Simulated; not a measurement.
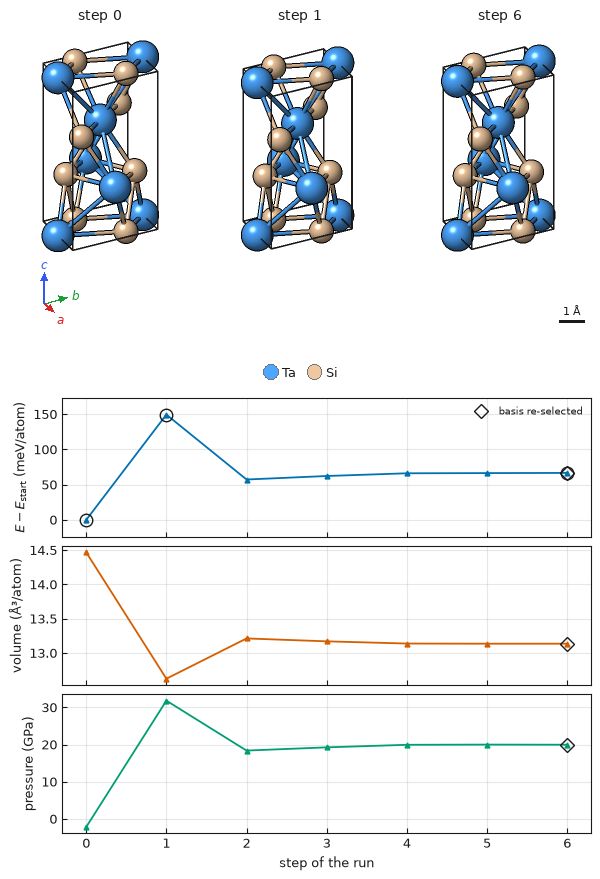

Frames of a relaxation of a crystal of TaSi2 (set up in P6_422), marked on the history of the run. A ball-and-stick model of the cell of the calculation, seen slightly off an axis.

The run lets cell and atoms move.

These are results of Kohn-Sham DFT of a periodic cell, PBEsol, built-in PAW, not measurements.

Input
```yaml
crystal:
  lattice:
    - [4.7839, 0.0, 0.0]
    - [-2.39195, 4.1429789292, 0.0]
    - [0.0, 0.0, 6.57]
  atoms:
    - { symbol: Ta, position: [0.0, 0.5, 0.3333333333] }
    - { symbol: Ta, position: [0.5, 0.5, 0.6666666667] }
    - { symbol: Ta, position: [0.5, 0.0, 0.0] }
    - { symbol: Si, position: [0.31794, 0.15897, 0.3333333333] }
    - { symbol: Si, position: [0.15897, 0.84103, 0.6666666667] }
    - { symbol: Si, position: [0.84103, 0.68206, 0.0] }
    - { symbol: Si, position: [0.68206, 0.84103, 0.3333333333] }
    - { symbol: Si, position: [0.84103, 0.15897, 0.6666666667] }
    - { symbol: Si, position: [0.15897, 0.31794, 0.0] }
hamiltonian:
  xc: pbesol
  pseudopotentials: { kind: paw }
kpoints:
  mp_grid: { grid: [5, 5, 3] }
scf:
  occupations: { method: fermi_dirac, width: 0.05 }
output:
  forces: true
  stress: true
  eigenvalues: true
  write_density: true
  write_potential: true
  elf: true
  volumetric_format: npy
relax:
  f_tol: 0.01
  max_steps: 40
  cell: { stress_tol: 0.05, p_target: 20.0 }
```

Launched with:
```bash
dft run input.yaml --threads 4 --pin off --max-ram 11264MiB --backend cpu --events-out ev --progress --plain --runs-dir out
```

> What happens along the run?

The largest moves relative to the cell, 0.004 Å, are those of Si atoms. Ta stays in place. The volume changes by −9.2 %, with a = b 4.784 → 4.617 Å (−3.5 %), c 6.570 → 6.403 Å (−2.5 %). Among the contacts that change: Si–Ta 2.826 → 2.723 Å, Ta–Ta 3.243 → 3.144 Å, Si–Ta 2.731 → 2.638 Å, Si–Si 2.634 → 2.552 Å. The space group stays P6_422 (No. 181). The energy rises by 66.7 meV per atom in 5 accepted moves (6 points after the start). With the target pressure of 20 GPa, the enthalpy E + pV changes by −99.6 meV per atom. Largest force component: 0.015 eV/Å at the start, under 0.0001 eV/Å at the end. The pressure goes from −2.18 to 19.96 GPa. The SCF was repeated once at an unchanged geometry on a basis and grid sized afresh for the cell, which shifted the energy by 0.3 meV per atom at most. Energy changes below include the shifts from bases selected anew. From step 0 to 1: Si atoms move most (0.02 Å), volume −12.7 %, energy +149 meV per atom. From step 1 to 6: Si atoms move most (0.02 Å), volume +4.0 %, energy −82.8 meV per atom.

Time and hardware: the PBEsol cell relaxation behind this (9 atoms in its input) took 10 s of wall time on 4 threads of Arm Neoverse V2, with a peak memory of 0.45 GiB. The host was shared, and the program was a development build.
